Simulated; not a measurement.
# Band-structure calculation of AlN

The run: band-structure calculation of AlN (Fm-3m, 2 atoms in the cell). Method and program: DFT, PBE, PAW with the program's default frozen-core files, scalar-relativistic, no spin polarisation.

The structure derives from an entry of the Crystallography Open Database. It belongs to a series of runs on one base structure; here: PAW files in place of LAPW. Figures and captions count atoms from 1; the log counts them from 0 in places.

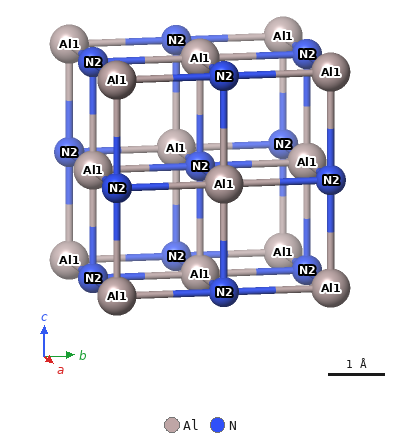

**Figure 1.** The structure as given in the input (ball-and-stick view of the cell 4 times as large as that of the calculation, set on its symmetry axes, seen slightly off an axis; atoms are numbered from 1 in the order of the input).

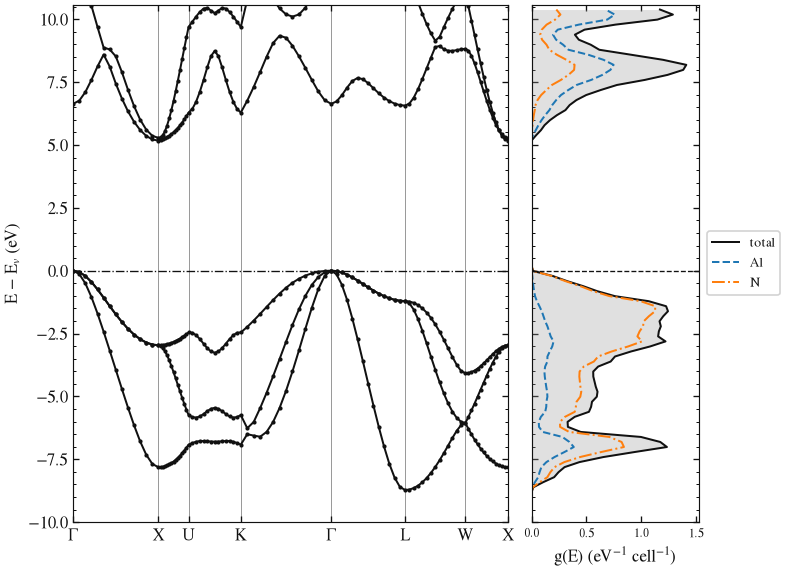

**Figure 2.** Band structure along Γ–X–U–K–Γ–L–W–X and density of states (projected on Löwdin-orthogonalised atomic shells), with energies from the valence-band top. There is a gap of 5.17 eV on this path, indirect, from Γ to X.

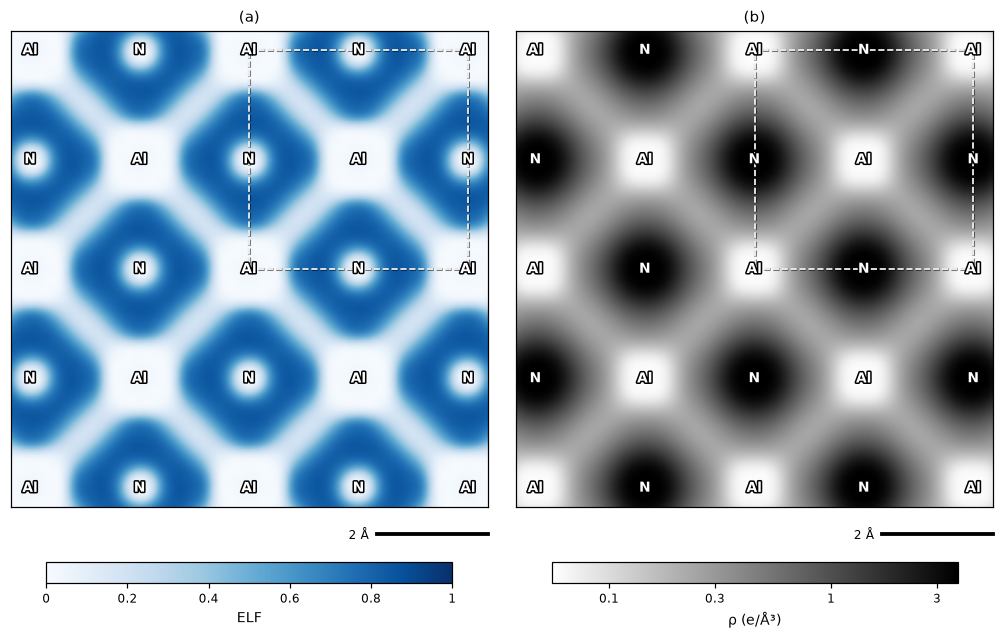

**Figure 3.** (a) ELF; (b) valence pseudo-density on the (010) plane of the conventional cell. Atoms in the plane: Al and N. Al–N (1.98 Å): ρ at the midpoint is about 0.57 e/Å³; the ELF is about 0.80 at the midpoint. Away from the nuclei the density in this plane falls to 0.22 e/Å³ at its lowest. In a PAW calculation such maps are meaningful between the atoms, not at the nuclei.

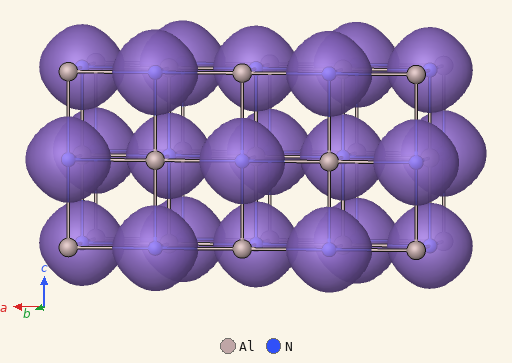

**Figure 4.** Isosurface of the valence pseudo-density at 0.6 e/Å³ (purple), seen at an oblique angle. Sticks mark near contacts. The outline is the cell set on symmetry axes. At this value the density breaks into separate islands; it holds about 60 % of the electrons treated as valence. It is pinched off along the Al–N (1.98 Å) contacts. On the grid the lowest density along these lines, outside the cores, is 0.47 e/Å³ (Al–N, 1.98 Å).

The input and output of the run follow.

Input:
```yaml
crystal:
  lattice:
    - [0.0, 1.978, 1.978]
    - [1.978, 0.0, 1.978]
    - [1.978, 1.978, 0.0]
  atoms:
    - { symbol: Al, position: [0.0, 0.0, 0.0] }
    - { symbol: "N", position: [0.5, 0.5, 0.5] }
kpoints:
  mp_grid: { grid: [10, 10, 10] }
  band_path:
    path:
      - [0.0, 0.0, 0.0]
      - [0.5, 0.0, 0.5]
      - [0.625, 0.25, 0.625]
      - [0.375, 0.375, 0.75]
      - [0.0, 0.0, 0.0]
      - [0.5, 0.5, 0.5]
      - [0.5, 0.25, 0.75]
      - [0.5, 0.0, 0.5]
    npoints: 14
scf:
  occupations: { method: fermi_dirac, width: 0.02 }
hamiltonian:
  xc: pbe
  pseudopotentials: { kind: paw }
output:
  forces: true
  stress: true
  eigenvalues: true
  efg: { contact_densities: true }
  populations: true
  bader: true
  dos: { projected: true, de: 0.2, e_range: [-14, 8] }
  write_density: true
  write_potential: true
  elf: true
  volumetric_format: npy
```

Run as:
```bash
dft run input.yaml --threads 1 --pin off --max-ram 3072MiB --backend cpu --events-out ev --progress --plain --runs-dir out
```

Output:
```
Engine: dft, x86_64-unknown-linux-gnu
Pseudopotentials: kind: paw
Pseudopotential: Al, paw, valence charge 3, recommended cutoff 420 eV (normal), Al.paw
Pseudopotential: N, paw, valence charge 5, recommended cutoff 420 eV (normal), N.paw
Functional definition: PBE
  parameter kappa = 0.804
  parameter beta = 0.06672455060314922
  exchange = pbe_x(kappa = kappa, mu = beta*pi^2/3)
  correlation = pbe_c(beta = beta)
Crystal: 2 atoms, lattice volume = 15.478 Å³
Basis set: ecut = 420 eV, 307 PW (Γ), exchange–correlation on 40×40×40 points (8 copies of the dense FFT grid, shifted against one another)
Bands: 8, of which v1, the nominal top of the filled ones, is band 4 counted from 1 (3 counted from 0)
Symmetry: 48 space group operations
Space group: Fm-3m (ITA 225), of the structure as read, at distance tolerance 2.5e-5 Å
k-points: 47 of 1000
Non-local potential: Al, projectors of the file, l = 0: 2, l = 1: 2, l = 2: 1
Non-local potential: N, projectors of the file, l = 0: 2, l = 1: 2, l = 2: 1
PAW form: soft (Blöchl's): semilocal exchange-correlation on the pseudo side does not see the compensation charge
PAW one-centre angular grid: Al, 110 points (default); XC on 64 Gauss nodes
PAW one-centre angular grid: N, 110 points (default); XC on 64 Gauss nodes
Initial density: superposition of atomic densities (neutral atoms: chi_scale 0, normalization atom), corrected by the library's trained network
Initial wavefunctions: pseudopotential atomic-orbital guess
Functional: x = pbe(κ = 0.804, μ = 0.2195149727645171), c = pbe(β = 0.06672455060314922)
SCF iter   1: F=—  HF=-923.813734 eV  |F-HF|=—  |Δ(HF+E_count)|=         —  Δρ=2.03e-3  dr2=4.47e-4  ethr=1.77e-3  ⟨swp⟩=5.0  Hψ=2646  notcnv=0
preconditioner: auto → none  [insulator: Δε(μ)=5.149 eV  Ē_g=17.641 eV  σ=0.020 eV  W_gap=1.00  n_scr=0 (ndim 8)  ℏωp=26.7 eV  f_vac=0.000  D(μ)=0.00/eV (n_scr^D=0)  ε∞_Penn≈3.3]
SCF iter   2: F=—  HF=-923.813708 eV  |F-HF|=—  |Δ(HF+E_count)|=   2.62e-5  Δρ=9.50e-4  dr2=4.83e-5  ethr=5.58e-6  ⟨swp⟩=2.7  Hψ=1080  notcnv=0
SCF iter   3: F=—  HF=-923.813766 eV  |F-HF|=—  |Δ(HF+E_count)|=   5.86e-5  Δρ=4.12e-4  dr2=6.85e-6  ethr=6.04e-7  ⟨swp⟩=2.1  Hψ=509  notcnv=0
SCF iter   4: F=—  HF=-923.813783 eV  |F-HF|=—  |Δ(HF+E_count)|=   1.68e-5  Δρ=1.59e-4  dr2=1.01e-6  ethr=8.56e-8  ⟨swp⟩=2.0  Hψ=564  notcnv=0
iter 5 did not close the SCF: its close was put off for the readings that it lacked (scf_convergence_deferred on its scf_iter line)
SCF iter   5: F=-923.813786 eV  HF=-923.813786 eV  |F-HF|=9.42e-8  |Δ(HF+E_count)|=   2.67e-6  Δρ=3.15e-5  dr2=3.97e-8  ethr=1.27e-8  ⟨swp⟩=2.3  Hψ=575  notcnv=0
SCF iter   6: F=-923.813786 eV  HF=-923.813786 eV  |F-HF|=8.42e-10  |Δ(HF+E_count)|=   9.75e-8  Δρ=3.30e-6  dr2=4.47e-10  ethr=4.97e-10  ⟨swp⟩=4.4  Hψ=1892  notcnv=0
SCF 1 converged in 6 iterations: F = -923.813786 eV  dr2 = 4.47e-10
  greatest PAW one-centre occupation: 0.789 electrons in one spin orbital (limit 2), on the N atom at site 1 (counted from 0), in its partial waves of l = 0
NSCF: frozen V_eff on 99 k-points
SCF converged after 6 iterations
Free energy (F): -923.813786 eV
Harris-Foulkes:  -923.813786 eV  (|F-HF|=8.42e-10)
Internal energy: -923.813786 eV  (E = F + TS)
E sigma→0 (E₀):  -923.813786 eV
Fermi energy:    14.777462 eV
--- Per-component energies (eV) ---
  E_band       = 44.562264
  E_kinetic    = 166.498508
  E_local      = -162.766005  (includes V_loc(G=0)·N_el)
  E_nonlocal   = 54.842947
  E_hartree    = 60.335489
  E_xc         = -104.190891
  E_vxc        = -111.209090  (∫ρ·V_xc dr)
  E_paw        = -595.327888  (= ΣΔE_a)
  E_vpaw       = -23.475244  (= ΣTr[D̂ρ^β])
  E_aug_tail   = 0.000098  (compensation charges beyond the density's cutoff)
  E_ewald      = -343.206044
  E_smearing   = -0.000000  (= −TS)
  E_closure    = 0.000000  (closes the sum)
  Σ components = -923.813786   (vs F -923.813786, Δ=0.00e0)
--- Forces (eV/Å), atoms counted from 1 ---
  atom   1  Al    -0.00000000     0.00000000    -0.00000000
  atom   2  N      0.00000000    -0.00000000     0.00000000
  max |Σ_I F_I| component: 6.25e-30 eV/Å
--- Stress (GPa, compression-positive) ---
       25.561731      -0.000000       0.000000
       -0.000000      25.561731       0.000000
       -0.000000       0.000000      25.561731
  P = ⅓ Tr σ = 25.5617 GPa (255.617 kbar)
--- PAW observables at the nuclei: V_zz in 10²¹ V/m², potentials from the cell's mean, atoms counted from 1 ---
  atom   1  Al V_zz =    -0.000000   η = 0.0000   by run symmetry: forbidden
            electrostatic potential = -1235.493055 V   contact ρ = 10078.953080 e/Å³
  atom   2  N  V_zz =    -0.000000   η = 0.0000   by run symmetry: forbidden
            electrostatic potential = -521.635258 V   contact ρ = 1412.164348 e/Å³
--- Band table (eV; the first three rows and the last of 47) ---
  k-point 0: bands = ["-5.9526", "12.1917", "12.1917", "12.1917", "18.8288", "24.5080", "24.5080", "24.5080"]
  k-point 1: bands = ["-5.7349", "11.1649", "12.0527", "12.0527", "19.4103", "23.6375", "24.8445", "24.8445"]
  k-point 2: bands = ["-5.1000", "8.9414", "11.7184", "11.7184", "19.8451", "23.3789", "25.2018", "25.2018"]
  k-point 46: bands = ["-1.2058", "5.5147", "6.8485", "8.2051", "20.5021", "21.6788", "24.6662", "25.8880"]
--- Löwdin populations: 2 sites ---
  site symbol       q [e]
     0     Al      1.8834
     1      N      6.0371
  spilling = 0.009937 (of n_electrons = 8.000000)
--- Bader charges: 2 sites ---
  site symbol  charge [e]  shift [e]
     0     Al      2.5032     0.0011
     1      N     -2.5032     0.0011
  estimated error of the sums over rays = 3.4e-4 e
```

File bader_charges.tsv:
```
# site	symbol	x_ang	y_ang	z_ang	partial_charge_e	electrons	volume_ang3	relative_density_drop	shared_charge_e	partial_wave_shift_e
# quadrature_error_electrons = 3.4e-4
0	Al	0.0000	0.0000	0.0000	2.50321	10.49679	3.15	-	2.50321	0.00114
1	N	1.9780	1.9780	1.9780	-2.50321	9.50321	12.33	-	-2.50321	0.00114
```

File dos.tsv:
```
# E-E_F[eV]	g_bin_mean(E)[states/eV]	N(E)
# format = dft-dos/2
# fermi_ev = 14.777462
# fermi_mp_grid = 10 10 10
# fermi_mp_shift = 0 0 0
# g_bin_mean(E): the states in a bin one row spacing wide, centred on E, divided by that spacing. States that the method places at a single energy (under output.dos.method: tetrahedron, those of a tetrahedron whose four corners have one energy) are counted whole in the row whose bin holds that energy (on the edge of two bins, in the lower row). The sum of g_bin_mean over a run of rows, times the row spacing, is the number of states from half a spacing under the first of them to half a spacing over the last (a plain sum, not the trapezoid rule).
-14.000000	0.000000e0	2.000000e0
-13.800000	0.000000e0	2.000000e0
-13.600000	0.000000e0	2.000000e0
-13.400000	0.000000e0	2.000000e0
-13.200000	0.000000e0	2.000000e0
-13.000000	0.000000e0	2.000000e0
-12.800000	0.000000e0	2.000000e0
-12.600000	0.000000e0	2.000000e0
-12.400000	0.000000e0	2.000000e0
-12.200000	0.000000e0	2.000000e0
-12.000000	0.000000e0	2.000000e0
-11.800000	0.000000e0	2.000000e0
-11.600000	0.000000e0	2.000000e0
-11.400000	2.863623e-6	2.000000e0
-11.200000	1.694623e-2	2.000498e0
-11.000000	1.059915e-1	2.010820e0
-10.800000	2.065781e-1	2.043642e0
-10.600000	2.466154e-1	2.089687e0
-10.400000	3.012909e-1	2.143397e0
-10.200000	4.373066e-1	2.214281e0
-10.000000	6.546802e-1	2.323738e0
-9.800000	9.399456e-1	2.476480e0
-9.600000	1.235296e0	2.710744e0
-9.400000	1.174875e0	2.949146e0
-9.200000	9.982887e-1	3.178457e0
-9.000000	4.481511e-1	3.314409e0
-8.800000	3.319070e-1	3.387472e0
-8.600000	3.289973e-1	3.451655e0
-8.400000	3.939851e-1	3.522344e0
-8.200000	5.239572e-1	3.612754e0
-8.000000	5.435938e-1	3.724207e0
-7.800000	5.516830e-1	3.831801e0
-7.600000	5.954482e-1	3.946691e0
-7.400000	6.021763e-1	4.067673e0
-7.200000	5.861864e-1	4.186498e0
-7.000000	5.750162e-1	4.302595e0
-6.800000	5.638127e-1	4.416332e0
-6.600000	5.628336e-1	4.528585e0
-6.400000	6.079788e-1	4.644111e0
-6.200000	7.220099e-1	4.778294e0
-6.000000	7.615364e-1	4.925698e0
-5.800000	9.078598e-1	5.087219e0
-5.600000	1.082300e0	5.290426e0
-5.400000	1.222414e0	5.527076e0
-5.200000	1.154889e0	5.762278e0
-5.000000	1.161609e0	5.991386e0
-4.800000	1.179797e0	6.227588e0
-4.600000	1.167650e0	6.461790e0
-4.400000	1.201306e0	6.696986e0
-4.200000	1.244832e0	6.943595e0
-4.000000	1.227763e0	7.190092e0
-3.800000	1.068670e0	7.431854e0
-3.600000	7.609926e-1	7.608140e0
-3.400000	5.982934e-1	7.741326e0
-3.200000	4.701716e-1	7.849614e0
-3.000000	3.231993e-1	7.929893e0
-2.800000	1.955392e-1	7.979852e0
-2.600000	1.562298e-2	7.999994e0
-2.400000	0.000000e0	8.000000e0
-2.200000	0.000000e0	8.000000e0
-2.000000	0.000000e0	8.000000e0
-1.800000	0.000000e0	8.000000e0
-1.600000	0.000000e0	8.000000e0
-1.400000	0.000000e0	8.000000e0
-1.200000	0.000000e0	8.000000e0
-1.000000	0.000000e0	8.000000e0
-0.800000	0.000000e0	8.000000e0
-0.600000	0.000000e0	8.000000e0
-0.400000	0.000000e0	8.000000e0
-0.200000	0.000000e0	8.000000e0
0.000000	0.000000e0	8.000000e0
0.200000	0.000000e0	8.000000e0
0.400000	0.000000e0	8.000000e0
0.600000	0.000000e0	8.000000e0
0.800000	0.000000e0	8.000000e0
1.000000	0.000000e0	8.000000e0
1.200000	0.000000e0	8.000000e0
1.400000	0.000000e0	8.000000e0
1.600000	0.000000e0	8.000000e0
1.800000	0.000000e0	8.000000e0
2.000000	0.000000e0	8.000000e0
2.200000	0.000000e0	8.000000e0
2.400000	0.000000e0	8.000000e0
2.600000	2.062198e-3	8.000001e0
2.800000	4.176213e-2	8.002744e0
3.000000	8.557297e-2	8.017267e0
3.200000	1.187388e-1	8.036616e0
3.400000	1.684015e-1	8.065082e0
3.600000	2.322253e-1	8.104724e0
3.800000	3.093206e-1	8.158813e0
4.000000	3.478261e-1	8.225732e0
4.200000	4.097350e-1	8.299844e0
4.400000	4.991838e-1	8.390267e0
4.600000	6.321281e-1	8.502451e0
4.800000	7.797012e-1	8.642999e0
5.000000	1.032705e0	8.822383e0
5.200000	1.240314e0	9.051809e0
5.400000	1.383898e0	9.314826e0
5.600000	1.411869e0	9.600184e0
5.800000	1.200255e0	9.868190e0
6.000000	9.114872e-1	1.007619e1
6.200000	6.185603e-1	1.022770e1
6.400000	5.406165e-1	1.034096e1
6.600000	4.315239e-1	1.043851e1
6.800000	3.957259e-1	1.051871e1
7.000000	4.836702e-1	1.060314e1
7.200000	7.656876e-1	1.072178e1
7.400000	1.148822e0	1.091682e1
7.600000	1.289686e0	1.116631e1
7.800000	1.171672e0	1.142156e1
8.000000	7.861764e-1	1.161681e1
```

File rho_z.tsv:
```
# z_ang	rho[e/angstrom^3]
# format = dft-planar-average/11
# lattice	0.000000000	1.978000000	1.978000000
# lattice	1.978000000	0.000000000	1.978000000
# lattice	1.978000000	1.978000000	0.000000000
# sites	2
# site	13	0.000000000	0.000000000	0.000000000
# site	7	1.978000000	1.978000000	1.978000000
0.000000	2.123456e-1
0.139866	2.223690e-1
0.279731	2.528448e-1
0.419597	3.048669e-1
0.559463	3.794874e-1
0.699329	4.769544e-1
0.839194	5.930416e-1
0.979060	7.119032e-1
1.118926	8.091891e-1
1.258791	8.682553e-1
1.398657	8.872264e-1
1.538523	8.682553e-1
1.678389	8.091891e-1
1.818254	7.119032e-1
1.958120	5.930416e-1
2.097986	4.769544e-1
2.237852	3.794874e-1
2.377717	3.048669e-1
2.517583	2.528448e-1
2.657449	2.223690e-1
```

File v_z.tsv:
```
# z_ang	v_es[eV]	v_tot[eV]
# format = dft-planar-average/11
# xc	pbe
# density_cutoff_ev	1680
# datasets	Al=:simpson_from_first_knot:soft	N=:simpson_from_first_knot:soft
# lattice	0.000000000	1.978000000	1.978000000
# lattice	1.978000000	0.000000000	1.978000000
# lattice	1.978000000	1.978000000	0.000000000
# sites	2
# site	13	0.000000000	0.000000000	0.000000000
# site	7	1.978000000	1.978000000	1.978000000
0.000000	5.640217e0	-5.874675e0
0.139866	5.650810e0	-5.891329e0
0.279731	5.673074e0	-5.947186e0
0.419597	5.724500e0	-6.007877e0
0.559463	5.602091e0	-6.269600e0
0.699329	5.132177e0	-6.968334e0
0.839194	4.456326e0	-8.025070e0
0.979060	3.721729e0	-9.199059e0
1.118926	3.008569e0	-1.024621e1
1.258791	2.441744e0	-1.099709e1
1.398657	2.217538e0	-1.128062e1
1.538523	2.441744e0	-1.099709e1
1.678389	3.008569e0	-1.024621e1
1.818254	3.721729e0	-9.199059e0
1.958120	4.456326e0	-8.025070e0
2.097986	5.132177e0	-6.968334e0
2.237852	5.602091e0	-6.269600e0
2.377717	5.724500e0	-6.007877e0
2.517583	5.673074e0	-5.947186e0
2.657449	5.650810e0	-5.891329e0
```

Summary:

```csv
quantity,value
outcome,converged
space group (tolerance 0.01 Å),Fm-3m (225)
electrons treated,8
free energy,−923.8138 eV
Fermi energy,14.777 eV
gap on the k-point mesh,5.17 eV
pressure,25.56 GPa
field gradient V_zz (10²¹ V/m²),zero at all sites
largest force (length of the vector),under 0.001 eV/Å
hardware,"1 thread of Intel Xeon (Granite Rapids), 64 GiB of memory available, shared host"
wall time,9.9 s
peak memory,0.33 GiB
```

Notes:

The cell is under a pressure of 26 GPa at this level, so it is not at its volume of zero pressure.
